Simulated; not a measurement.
**Geometry relaxation of Al8Ni8H (part 2 of 2)**

Continued. System: Al8Ni8H (slab, 17 atoms in the cell). Method: DFT LDA, scalar-relativistic, plane waves, PAW, no spin polarisation; cutoff 420 eV, 5×7×1 k-mesh, Gaussian smearing of 0.1 eV. The structure derives from an entry of the Crystallography Open Database. The input holds or restrains some coordinates.

Geometry of the input (Å; fractional positions):
```
5.6652  0.0000  0.0000
0.0000  4.0059  0.0000
0.0000  0.0000  25.0089
Al 0.0000  0.5000  0.3399
Al 0.5000  0.5000  0.3399
Ni 0.2500  0.0000  0.3399
Ni 0.7500  0.0000  0.3399
Al 0.0000  0.0000  0.4200
Al 0.5000  0.0000  0.4200
Ni 0.2500  0.5000  0.4200
Ni 0.7500  0.5000  0.4200
Al 0.0000  0.5000  0.4998
Al 0.5000  0.5000  0.4998
Ni 0.2500  0.0000  0.4989
Ni 0.7500  0.0000  0.4989
Al 0.0000  0.0000  0.5829
Al 0.5000  0.0000  0.5829
Ni 0.2500  0.5000  0.5749
Ni 0.7500  0.5000  0.5749
H  0.2500  0.5000  0.6373
```

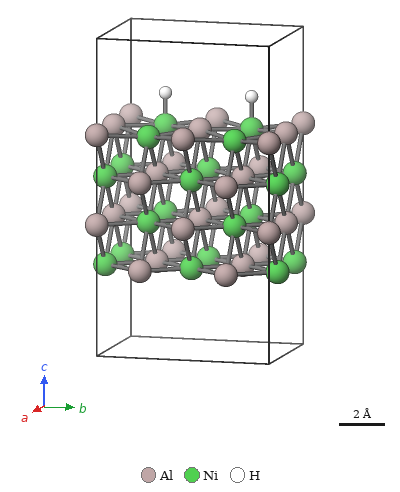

Fig. 1: The geometry at step 3 of the log (ball-and-stick view of the 1 × 2 repeat of the cell, with the vacuum cut short, seen slightly off an axis).

### Output, continued
```
--- Per-component energies (eV) ---
  E_band       = -4770.230466
  E_kinetic    = 2503.225726
  E_local      = -259378.500805  (includes V_loc(G=0)·N_el)
  E_nonlocal   = 5211.547278
  E_hartree    = 126152.468629
  E_xc         = -1009.175134
  E_vxc        = -1133.443516  (∫ρ·V_xc dr)
  E_paw        = -16074.756055  (= ΣΔE_a)
  E_vpaw       = -4279.860313  (= ΣTr[D̂ρ^β])
  E_aug_tail   = 0.002419  (compensation charges beyond the density's cutoff)
  E_efield     = 0.000362  (sawtooth field / dipole correction)
  E_vefield    = 1.812440  (∫n·V_field dr)
  E_ewald      = 92279.718980
  E_core_change = 3.918696  (= ΣΔE_core)
  E_smearing   = -0.047034  (= −TS)
  E_closure    = -0.000000  (closes the sum)
  Σ components = -50311.596940   (vs F -50311.596940, Δ=0.00e0)
--- Forces (eV/Å), atoms counted from 1 ---
  atom   1  Al     0.03782583     0.00000000    -0.58022203
  atom   2  Al    -0.03782583     0.00000000    -0.58022203
  atom   3  Ni     0.00000000     0.00000000     0.70628073
  atom   4  Ni     0.00000000     0.00000000     0.78410354
  atom   5  Al     0.07683011     0.00000000    -0.41007412
  atom   6  Al    -0.07683011     0.00000000    -0.41007412
  atom   7  Ni     0.00000000     0.00000000     0.22128744
  atom   8  Ni     0.00000000     0.00000000     0.26794407
  atom   9  Al     0.00381369     0.00000000    -0.00817828
  atom  10  Al    -0.00381369     0.00000000    -0.00817828
  atom  11  Ni     0.00000000     0.00000000     0.01894562
  atom  12  Ni     0.00000000     0.00000000     0.01573537
  atom  13  Al    -0.00085184     0.00000000     0.00287931
  atom  14  Al     0.00085184     0.00000000     0.00287931
  atom  15  Ni     0.00000000     0.00000000    -0.02653054
  atom  16  Ni     0.00000000     0.00000000    -0.00997960
  atom  17  H      0.00000000     0.00000000     0.01355266
  max |Σ_I F_I| component: 1.49e-4 eV/Å
--- Band table (eV; the first three rows and the last of 12) ---
  k-point 0: bands = ["-101.4372", "-101.2940", "-101.2607", "-101.2339", "-101.2083", "-100.9324", "-100.7790", "-100.7631", "-62.4444", "-62.2014", "-62.1574", "-62.1571", "-62.1384", "-62.1304", "-62.1215", "-62.1098", "-62.0877", "-62.0858", "-62.0829", "-62.0618", "-62.0598", "-62.0582", "-62.0459", "-61.9167", "-61.7381", "-61.7311", "-61.7148", "-61.6819", "-61.6369", "-61.6070", "-61.4957", "-61.4823", "-9.5910", "-8.1477", "-6.1845", "-5.3437", "-5.2298", "-4.4071", "-4.3928", "-3.9884", "-3.4612", "-3.0345", "-2.8110", "-2.7519", "-2.5843", "-2.3638", "-2.1320", "-2.1215", "-2.0946", "-1.9118", "-1.9022", "-1.6649", "-1.5515", "-1.4871", "-1.4233", "-1.3999", "-1.0466", "-1.0459", "-0.9147", "-0.8417", "-0.8116", "-0.7958", "-0.7854", "-0.6025", "-0.5658", "-0.5516", "-0.5093", "-0.4326", "-0.4004", "-0.2894", "-0.2730", "-0.2437", "-0.1226", "-0.0944", "-0.0134", "0.0578", "0.1678", "0.2346", "0.3000", "0.3019", "0.5585", "0.7161", "0.9455", "1.2364", "1.5785", "2.1161", "2.1998", "3.4833", "3.5452", "3.8421", "4.1047", "4.2754", "4.6672", "5.0955", "5.3109", "5.5640", "5.5679", "5.6728", "5.8761", "6.0781", "6.3320", "6.4427"]
  k-point 1: bands = ["-101.4371", "-101.2940", "-101.2607", "-101.2339", "-101.2083", "-100.9324", "-100.7790", "-100.7631", "-62.4445", "-62.2017", "-62.1573", "-62.1567", "-62.1384", "-62.1304", "-62.1217", "-62.1097", "-62.0903", "-62.0833", "-62.0829", "-62.0618", "-62.0599", "-62.0582", "-62.0458", "-61.9167", "-61.7381", "-61.7311", "-61.7148", "-61.6819", "-61.6369", "-61.6070", "-61.4957", "-61.4823", "-9.3981", "-7.9595", "-6.0066", "-5.2402", "-5.0421", "-4.4096", "-4.3312", "-3.8517", "-3.4437", "-3.3228", "-2.9067", "-2.9044", "-2.7050", "-2.5540", "-2.4129", "-2.1886", "-2.1698", "-1.9330", "-1.6976", "-1.6139", "-1.4839", "-1.4563", "-1.3081", "-1.2182", "-1.1356", "-1.0241", "-1.0051", "-0.8466", "-0.8371", "-0.8106", "-0.7801", "-0.6450", "-0.5849", "-0.5530", "-0.5392", "-0.5250", "-0.4171", "-0.2879", "-0.2652", "-0.2455", "-0.2184", "-0.0935", "-0.0880", "-0.0212", "0.1787", "0.1827", "0.3092", "0.4484", "0.4977", "0.7062", "0.9009", "1.0482", "1.1900", "1.9778", "2.0128", "2.3898", "3.0027", "4.1124", "4.3955", "4.4522", "4.5488", "4.6107", "4.9742", "5.0641", "5.5645", "5.7191", "6.0150", "6.1002", "6.4247", "6.5928"]
  k-point 2: bands = ["-101.4371", "-101.2940", "-101.2607", "-101.2339", "-101.2083", "-100.9324", "-100.7790", "-100.7631", "-62.4445", "-62.2024", "-62.1573", "-62.1559", "-62.1384", "-62.1304", "-62.1222", "-62.1095", "-62.0933", "-62.0830", "-62.0807", "-62.0620", "-62.0600", "-62.0582", "-62.0457", "-61.9168", "-61.7382", "-61.7311", "-61.7149", "-61.6818", "-61.6368", "-61.6070", "-61.4956", "-61.4823", "-8.8266", "-7.4035", "-5.4902", "-5.2807", "-4.9461", "-4.5016", "-4.1805", "-4.0147", "-3.5001", "-3.4560", "-3.2759", "-3.2689", "-2.7188", "-2.5740", "-2.4089", "-2.1587", "-2.0471", "-1.9204", "-1.6333", "-1.5563", "-1.4833", "-1.3792", "-1.3220", "-1.2262", "-1.2006", "-1.0162", "-0.9495", "-0.9336", "-0.8878", "-0.8863", "-0.8719", "-0.7463", "-0.7190", "-0.6057", "-0.5962", "-0.5354", "-0.5127", "-0.3500", "-0.3479", "-0.3156", "-0.2777", "-0.2451", "-0.1595", "-0.0910", "0.1806", "0.2006", "0.2575", "0.3697", "0.5239", "0.6344", "0.7176", "0.9435", "1.1961", "1.2875", "1.2911", "1.3335", "2.3323", "3.1669", "3.6362", "3.8960", "4.2183", "4.4621", "4.8369", "5.0654", "5.4431", "5.4860", "5.9146", "6.2068", "6.8192", "7.0457"]
  k-point 11: bands = ["-101.4371", "-101.2940", "-101.2606", "-101.2339", "-101.2083", "-100.9324", "-100.7789", "-100.7632", "-62.4445", "-62.2029", "-62.1568", "-62.1552", "-62.1349", "-62.1277", "-62.1226", "-62.1092", "-62.0952", "-62.0865", "-62.0791", "-62.0621", "-62.0609", "-62.0602", "-62.0457", "-61.9169", "-61.7382", "-61.7315", "-61.7150", "-61.6818", "-61.6287", "-61.6152", "-61.4955", "-61.4824", "-7.2103", "-6.3912", "-6.0450", "-5.8674", "-5.3517", "-5.1119", "-4.8364", "-4.3123", "-4.0308", "-3.3767", "-3.1637", "-2.8332", "-2.5311", "-2.2423", "-1.9802", "-1.9341", "-1.8085", "-1.6907", "-1.5810", "-1.4710", "-1.3849", "-1.3613", "-1.3293", "-1.2902", "-1.1938", "-1.1608", "-1.0905", "-1.0443", "-1.0325", "-0.9920", "-0.9292", "-0.9037", "-0.8327", "-0.8182", "-0.7677", "-0.7207", "-0.6828", "-0.6701", "-0.6181", "-0.5462", "-0.4843", "-0.4634", "-0.4490", "-0.4110", "-0.3012", "-0.2593", "-0.1912", "-0.1341", "-0.1262", "0.5787", "0.7182", "0.9332", "1.2644", "1.7155", "2.0472", "2.3057", "2.8465", "3.6024", "3.7500", "4.3046", "4.3468", "4.7550", "5.0743", "5.3793", "5.6166", "5.8078", "6.0991", "6.4806", "6.7864", "7.0376"]
--- Relaxed structure (4 steps of the walk, 4 accepted, 0 SCFs on fresh bases) ---
  F+E_penalty+E_count = -50311.59694019 eV   max|allowed force component| = 2.653e-2 eV/Å
  atoms:
    - { symbol: Al, position: [0.0, 0.49999999999999994, 0.3398791794] }
    - { symbol: Al, position: [0.5, 0.49999999999999994, 0.3398791794] }
    - { symbol: Ni, position: [0.25, 0.0, 0.3398791794] }
    - { symbol: Ni, position: [0.75, 0.0, 0.3398791794] }
    - { symbol: Al, position: [0.0, 0.0, 0.4199692025999999] }
    - { symbol: Al, position: [0.5, 0.0, 0.4199692025999999] }
    - { symbol: Ni, position: [0.25, 0.49999999999999994, 0.4199692025999999] }
    - { symbol: Ni, position: [0.75, 0.49999999999999994, 0.4199692025999999] }
    - { symbol: Al, position: [0.0006266655783074036, 0.49999999999999994, 0.49937018638864145] }
    - { symbol: Al, position: [0.49937333442169246, 0.49999999999999994, 0.49937018638864145] }
    - { symbol: Ni, position: [0.25, 0.0, 0.5015489465169445] }
    - { symbol: Ni, position: [0.75, 0.0, 0.499507967355048] }
    - { symbol: Al, position: [-0.0012148675126696946, 0.0, 0.5829067475703615] }
    - { symbol: Al, position: [0.5012148675126696, 0.0, 0.5829067475703615] }
    - { symbol: Ni, position: [0.25, 0.49999999999999994, 0.5775461712998001] }
    - { symbol: Ni, position: [0.75, 0.49999999999999994, 0.574419962074725] }
    - { symbol: H, position: [0.25, 0.49999999999999994, 0.6366655148916642] }
```

### Trajectory as extended XYZ (Å, eV, eV/Å), 4 frames, from step=1 to step=4
```
17
Lattice="5.6652 0.0000 0.0000 0.0000 4.0059 0.0000 0.0000 0.0000 25.0089" Properties=species:S:1:pos:R:3:forces:R:3 step=1 energy=-50311.52770
Al    0.0000    2.0030    8.5000    0.0361   0.0000  -0.5804
Al    2.8326    2.0030    8.5000   -0.0361   0.0000  -0.5804
Ni    1.4163    0.0000    8.5000    0.0000   0.0000   0.7049
Ni    4.2489    0.0000    8.5000    0.0000   0.0000   0.7899
Al    0.0000    0.0000   10.5030    0.0207   0.0000  -0.5309
Al    2.8326    0.0000   10.5030   -0.0207   0.0000  -0.5309
Ni    1.4163    2.0030   10.5030    0.0000   0.0000   0.2393
Ni    4.2489    2.0030   10.5030    0.0000   0.0000   0.2773
Al    0.0000    2.0030   12.4995   -0.1088   0.0000  -0.2478
Al    2.8326    2.0030   12.4995    0.1088   0.0000  -0.2478
Ni    1.4163    0.0000   12.4763    0.0000   0.0000   0.4580
Ni    4.2489    0.0000   12.4763    0.0000   0.0000   0.1122
Al    0.0000    0.0000   14.5775   -0.0562   0.0000  -0.1268
Al    2.8326    0.0000   14.5775    0.0562   0.0000  -0.1268
Ni    1.4163    2.0030   14.3788    0.0000   0.0000   1.2928
Ni    4.2489    2.0030   14.3788    0.0000   0.0000  -0.0748
H     1.4163    2.0030   15.9375    0.0000   0.0000  -0.8282
17
Lattice="5.6652 0.0000 0.0000 0.0000 4.0059 0.0000 0.0000 0.0000 25.0089" Properties=species:S:1:pos:R:3:forces:R:3 step=2 energy=-50311.57530
Al    0.0000    2.0030    8.5000    0.0363   0.0000  -0.5799
Al    2.8326    2.0030    8.5000   -0.0363   0.0000  -0.5799
Ni    1.4163    0.0000    8.5000    0.0000   0.0000   0.7063
Ni    4.2489    0.0000    8.5000    0.0000   0.0000   0.7867
Al    0.0000    0.0000   10.5030    0.0440   0.0000  -0.4966
Al    2.8326    0.0000   10.5030   -0.0440   0.0000  -0.4966
Ni    1.4163    2.0030   10.5030    0.0000   0.0000   0.2380
Ni    4.2489    2.0030   10.5030    0.0000   0.0000   0.2730
Al    0.0011    2.0030   12.4964   -0.0605   0.0000  -0.1764
Al    2.8315    2.0030   12.4964    0.0605   0.0000  -0.1764
Ni    1.4163    0.0000   12.4967    0.0000   0.0000   0.3175
Ni    4.2489    0.0000   12.4787    0.0000   0.0000   0.0891
Al   -0.0058    0.0000   14.5754    0.0012   0.0000  -0.0828
Al    2.8384    0.0000   14.5754   -0.0012   0.0000  -0.0828
Ni    1.4163    2.0030   14.4025    0.0000   0.0000   0.6669
Ni    4.2489    2.0030   14.3718    0.0000   0.0000  -0.0328
H     1.4163    2.0030   15.9148    0.0000   0.0000  -0.3731
17
Lattice="5.6652 0.0000 0.0000 0.0000 4.0059 0.0000 0.0000 0.0000 25.0089" Properties=species:S:1:pos:R:3:forces:R:3 step=3 energy=-50311.59637
Al    0.0000    2.0030    8.5000    0.0378   0.0000  -0.5803
Al    2.8326    2.0030    8.5000   -0.0378   0.0000  -0.5803
Ni    1.4163    0.0000    8.5000    0.0000   0.0000   0.7073
Ni    4.2489    0.0000    8.5000    0.0000   0.0000   0.7836
Al    0.0000    0.0000   10.5030    0.0760   0.0000  -0.4266
Al    2.8326    0.0000   10.5030   -0.0760   0.0000  -0.4266
Ni    1.4163    2.0030   10.5030    0.0000   0.0000   0.2263
Ni    4.2489    2.0030   10.5030    0.0000   0.0000   0.2665
Al    0.0027    2.0030   12.4899    0.0131   0.0000  -0.0228
Al    2.8299    2.0030   12.4899   -0.0131   0.0000  -0.0228
Ni    1.4163    0.0000   12.5364    0.0000   0.0000   0.0557
Ni    4.2489    0.0000   12.4878    0.0000   0.0000   0.0369
Al   -0.0069    0.0000   14.5750    0.0031   0.0000   0.0045
Al    2.8396    0.0000   14.5750   -0.0031   0.0000   0.0045
Ni    1.4163    2.0030   14.4443    0.0000   0.0000  -0.0741
Ni    4.2489    2.0030   14.3656    0.0000   0.0000  -0.0041
H     1.4163    2.0030   15.9197    0.0000   0.0000   0.0529
17
Lattice="5.6652 0.0000 0.0000 0.0000 4.0059 0.0000 0.0000 0.0000 25.0089" Properties=species:S:1:pos:R:3:forces:R:3 step=4 energy=-50311.59694
Al    0.0000    2.0030    8.5000    0.0378   0.0000  -0.5802
Al    2.8326    2.0030    8.5000   -0.0378   0.0000  -0.5802
Ni    1.4163    0.0000    8.5000    0.0000   0.0000   0.7063
Ni    4.2489    0.0000    8.5000    0.0000   0.0000   0.7841
Al    0.0000    0.0000   10.5030    0.0768   0.0000  -0.4101
Al    2.8326    0.0000   10.5030   -0.0768   0.0000  -0.4101
Ni    1.4163    2.0030   10.5030    0.0000   0.0000   0.2213
Ni    4.2489    2.0030   10.5030    0.0000   0.0000   0.2679
Al    0.0036    2.0030   12.4887    0.0038   0.0000  -0.0082
Al    2.8291    2.0030   12.4887   -0.0038   0.0000  -0.0082
Ni    1.4163    0.0000   12.5432    0.0000   0.0000   0.0189
Ni    4.2489    0.0000   12.4921    0.0000   0.0000   0.0157
Al   -0.0069    0.0000   14.5778   -0.0009   0.0000   0.0029
Al    2.8395    0.0000   14.5778    0.0009   0.0000   0.0029
Ni    1.4163    2.0030   14.4438    0.0000   0.0000  -0.0265
Ni    4.2489    2.0030   14.3656    0.0000   0.0000  -0.0100
H     1.4163    2.0030   15.9223    0.0000   0.0000   0.0136
```

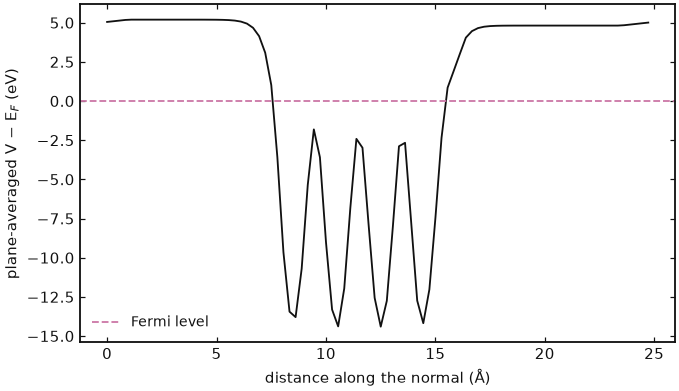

Fig. 2: Plane average of the electrostatic potential energy of an electron across the cell, from the Fermi level. The vacuum level lies 4.82 eV above the Fermi level on the upper side and 5.19 eV on the lower.

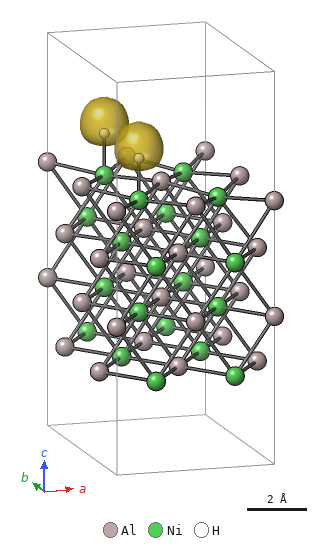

Fig. 3: Isosurface of the electron localisation function at 0.75 (yellow), seen slightly off an axis. Core shells and regions of very low density are left out. Sticks mark near contacts. Profiles from the grid: Ni–H (1.48 Å): the ELF climbs to about 1 towards the hydrogen, as it does in any bond to H. Al–Ni (2.35 Å): the ELF is about 0.40 at the midpoint (no localised pair between them). In a PAW calculation such maps are meaningful between the atoms, not at the nuclei.

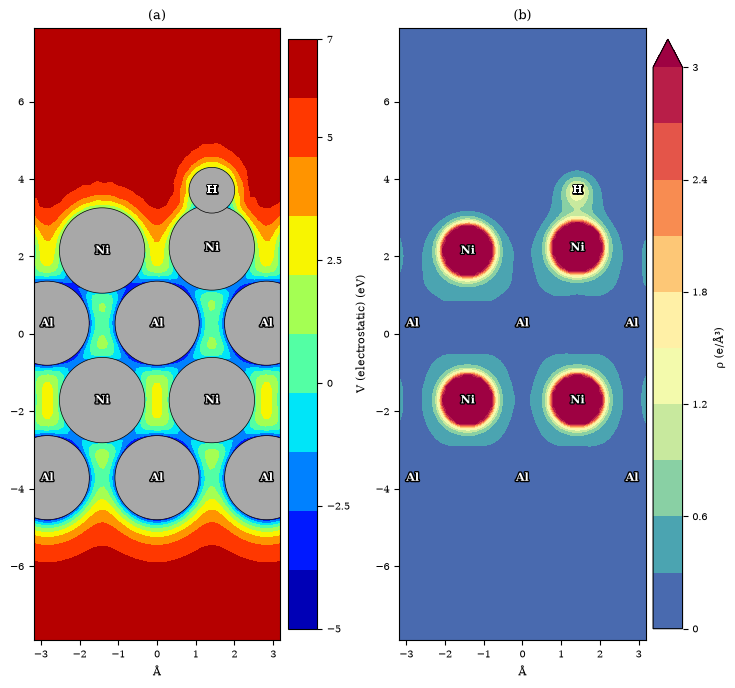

Fig. 4: (a) electrostatic potential energy of an electron; (b) valence electron density on the (010) plane of the calculation cell, a cut from vacuum to vacuum. Grey discs, where drawn, cover atomic cores. Ni–H (1.48 Å): the density is about 1.7 e/Å³ at the midpoint, with its minimum of 0.9 e/Å³ about 1.0 Å from Ni. Al–Ni (2.35 Å): the density is about 0.38 e/Å³ at the midpoint. Al–Ni (2.41 Å): ρ at the midpoint is about 0.34 e/Å³. Al–Ni (2.45 Å): ρ is about 0.32 e/Å³ halfway. The density dies away to nearly zero in the vacuum.

### Key numbers

| quantity | value |
| --- | --- |
| outcome | converged under the restraints of the input |
| electrons treated | 169 |
| free energy | −50311.5969 eV |
| work function, top face | 4.82 eV |
| work function, bottom face | 5.19 eV |
| Fermi energy | 1.326 eV |
| gap on the k-point mesh | none (metallic) |
| final volume | 567.56 Å³ |
| work function (upper face) | 4.82 eV |
| largest force (length of the vector) at the end, held atoms and coordinates included | 0.784 eV/Å |
| wall time | 4 min (CPU time 7.8 min) |
| peak memory | 1.2 GiB |

The program warns: the exchange-correlation potential is rough where the density is thin. The run has no spin polarisation, so a magnetic state may lie lower.

Hardware: 2 threads of Arm Neoverse V1. The host was shared, and the program was a development build.
